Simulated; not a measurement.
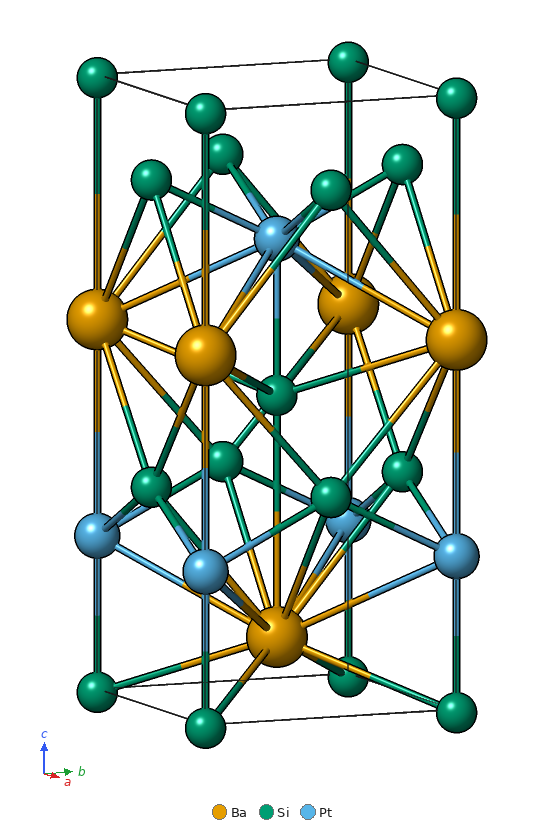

Structure drawing (ball-and-stick), viewed slightly off an axis. The outline marks the conventional unit cell.

BaSi3Pt, space group I4mm (No. 107), a = 4.440 Å, b = 4.440 Å, c = 10.086 Å, α = 90.00°, β = 90.00°, γ = 90.00°. It goes back to a structure listed in the Materials Project. Earlier steps of the study may have refined or changed the cell and positions. It was run through an electronic-structure code as a DFT input.

This one geometry was computed with an electronic-structure code (DFT, plane waves, PAW) at four levels of theory: PBE, r2SCAN, LDA and PBE with spin-orbit coupling.

Which level gives the highest pressure at this volume, and what does that say about its equilibrium volume?

Highest: PBE (0.0 GPa) and PBE with spin-orbit coupling (-0.2 GPa), which points to the largest equilibrium volume. Lowest, with the smallest volume: LDA (-5.4 GPa). Levels within 0.5 GPa of each other can't be told apart.

How does the band gap change with the level of theory?

All levels give a metal.

Collect the results in a table.

| level | cutoff (eV) | k-mesh of the run's cell | gap (eV) | pressure (GPa) |
| --- | --- | --- | --- | --- |
| PBE | 420 | 12×12×12 | metal | 0.0 |
| r2SCAN | 500 | 12×12×12 | metal | -0.9 |
| LDA | 420 | 12×12×12 | metal | -5.4 |
| PBE with spin-orbit coupling | 420 | 12×12×12 | metal | -0.2 |

Gaps are taken on the k-mesh, the band path or extra points of each run.

Wall time of the runs with 5 atoms in the input: LDA single point, 2 min; PBE single point, 2.1 min; r2SCAN single point, 3.2 min; PBE single point with spin-orbit coupling, 3.6 min. They ran on 2 threads of Arm Neoverse V2. This isn't a like-for-like benchmark. The hosts were shared, so the times are rough. The program was a development build.
